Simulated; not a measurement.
SiC (8 atoms in the cell), run with an electronic-structure code.

```
crystal:
  lattice:
    - [3.0780369057, -2.9e-09, 0.0]
    - [-1.5390184503, 2.6656581556, 0.0]
    - [0.0, 0.0, 10.0756978007]
  atoms:
    - { symbol: Si, position: [0.6666666667, 0.3333333333, 0.9378298189] }
    - { symbol: Si, position: [0.3333333333, 0.6666666667, 0.4378298189] }
    - { symbol: Si, position: [0.0, 0.0, 0.687897774] }
    - { symbol: Si, position: [0.0, 0.0, 0.187897774] }
    - { symbol: C, position: [0.6666666667, 0.3333333333, 0.7498180172] }
    - { symbol: C, position: [0.3333333333, 0.6666666667, 0.2498180172] }
    - { symbol: C, position: [0.0, 0.0, 0.50045339] }
    - { symbol: C, position: [0.0, 0.0, 0.00045339] }
basis:
  ecutwfc: 420
kpoints:
  mp_grid: { grid: [1, 1, 1] }
hamiltonian:
  xc: pbesol
scf:
  occupations: { method: gaussian, width: 0.02 }
  max_iter: 100
output:
  forces: true
  eigenvalues: true
  stress: true
```

Command:
```bash
dft run input.yaml --threads 4 --pin off --max-ram 8192MiB --backend cpu --events-out ev --progress --plain --runs-dir out
```

**How does the iteration go?**

It converged, after 8 iterations. The residual falls at every step. The input holds a fault (one k-point for a small cell). The SCF closed all the same, which doesn't make the results meaningful for the real system.

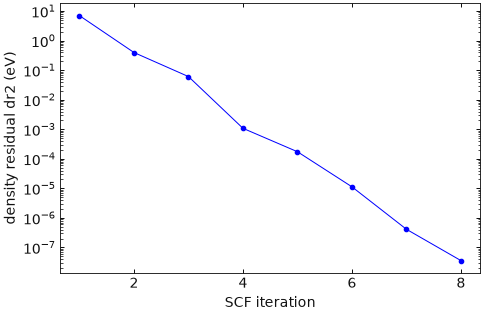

SCF iterations of a calculation: density residual dr2. The starting density is a sum of atomic densities corrected by a trained network.

The run behind this (8 atoms in its input) took 0.89 s of wall time on 4 threads of Intel Xeon at 2.5 GHz (Skylake/Cascade Lake), with a peak memory of 0.31 GiB. The host was shared with other jobs. The program was a development build.
